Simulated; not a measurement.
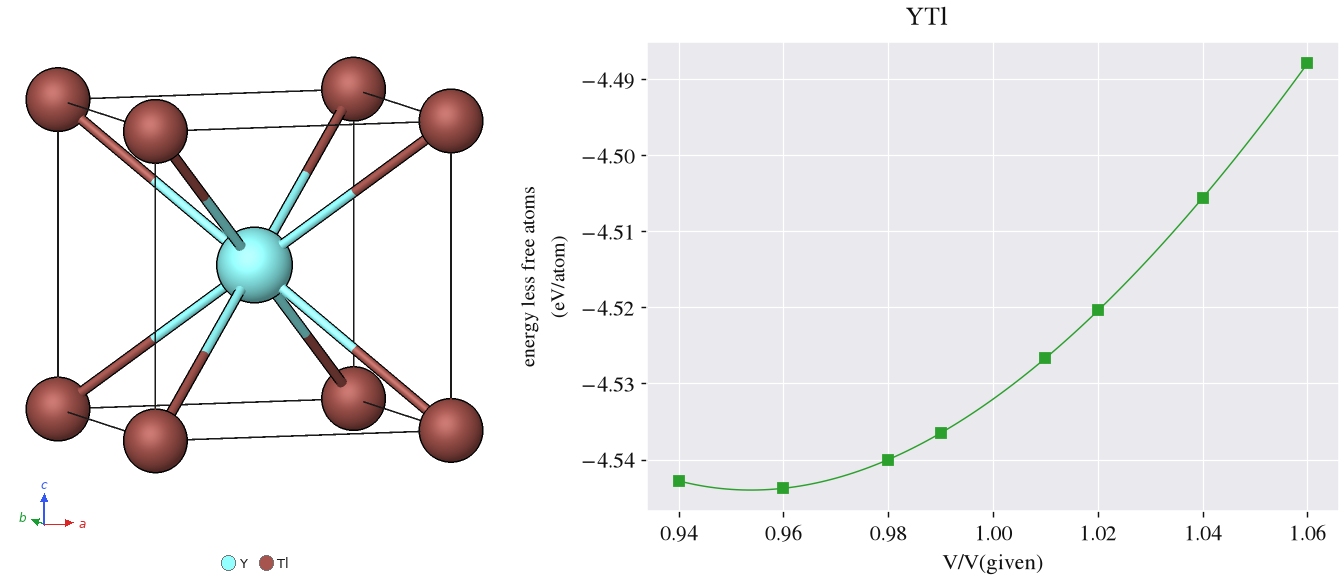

Plotted: energy less free atoms against V/V(given) for YTl, space group Pm-3m (No. 221). The conventional cell is drawn beside the plot.

The given structure:
```
Y Tl
1.0
     3.75100    0.00000    0.00000
     0.00000    3.75100    0.00000
     0.00000    0.00000    3.75100
Y Tl
1 1
Direct
  0.50000 0.50000 0.50000
  0.00000 0.00000 0.00000
```

How it was computed, with an electronic-structure code: periodic Kohn-Sham DFT of a crystal at fixed atoms, scaled to the stated factor times the given cell; pressure positive in compression, energy less spherical unpolarised free atoms. Level: LDA, no spin-orbit coupling.

method all-electron LAPW; relativity scalar; k mesh 11×11×11; occupations Fermi–Dirac; smearing width 0.08 eV; basis error target 0.25 (meV/atom); nucleus Gaussian.

V(given) is 26.39 Å³/atom.

From this curve and the settings, what does the calculation give for the pressure at the same points?

The pressure falls from 1.052 GPa at V/V(given) 0.94 to −5.766 GPa at 1.06, and changes sign near 0.95.

```tsv
V/V(given)	pressure (GPa)
0.94	1.052
0.96	-0.463
0.98	-1.803
0.99	-2.414
1.01	-3.526
1.02	-4.032
1.04	-4.953
1.06	-5.766
```

Caveats: no spin-orbit coupling on heavy atoms.

Timing: 8 timed runs behind this (inputs of 2 atoms) took 26 to 28 s of wall time each (median 27 s), on one thread of Arm Neoverse V2. Launch command: `dft run input.yaml --threads 1 --pin off --max-ram 3072MiB --backend cpu --events-out ev --progress --plain --runs-dir out`. The hosts were shared with other jobs. The program was a development build.
